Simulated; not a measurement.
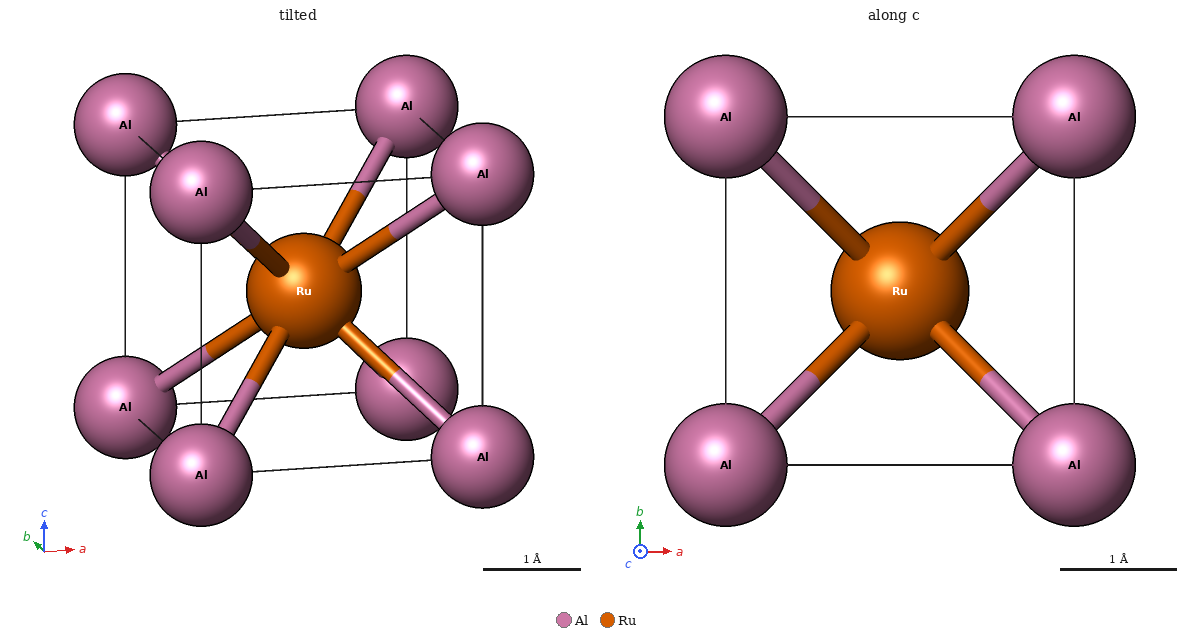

Crystal structure, ball-and-stick style, seen slightly off an axis and along the c axis. One conventional unit cell is framed, with atoms on its boundary repeated. Cell: a = 3.00 Å, b = 3.00 Å, c = 3.00 Å, α = 90.00°, β = 90.00°, γ = 90.00°.

The starting point was a structure as deposited in the Crystallography Open Database. Earlier steps of the study may have refined or changed the cell and positions. A calculation with the program used it as input.

Question: What structure is drawn here?

Answer: The formula is AlRu. Space group Pm-3m (No. 221), lattice primitive cubic. Structure type: caesium chloride (CsCl, B2) type. With Z = 1, the cell contains 1 Al, 1 Ru. The Al atoms are each bonded to eight Ru in a cubic arrangement at about 2.6 Å. Ru is coordinated by eight Al in a cubic arrangement at about 2.6 Å. Some metal-metal contacts may not be counted. The bonds build a three-dimensional framework.

Method used: DFT PBEsol, scalar-relativistic, plane waves, PAW. It ran with a 420 eV plane-wave basis, 18×18×18 k-mesh, Gaussian smearing of 0.1 eV, no spin polarisation.

Question: What is the band gap, if any?

Answer: No gap: in this calculation bands cross the Fermi level.

Question: State the Bader charges by element.

Answer: Al +1.90 e; Ru -1.90 e.

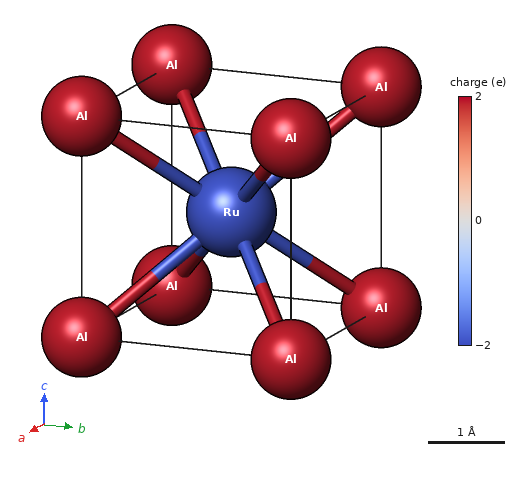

The atoms coloured by those charges. The run's cell of 2 atoms is drawn.

Question: Is this an equilibrium geometry for the method given?

Answer: No. All forces vanish to within 0.01 eV/Å. The pressure is -5.8 GPa, so the cell would contract.

The PBEsol single point behind this (2 atoms in its input) took 29 s (wall time) on one thread of Intel Xeon Platinum 8259CL (Skylake/Cascade Lake), with a peak memory of 0.44 GiB. The command was `dft run input.yaml --threads 1 --pin off --max-ram 2560MiB --backend cpu --events-out ev --progress --plain --runs-dir out`. The host was shared, and the program was a development build.
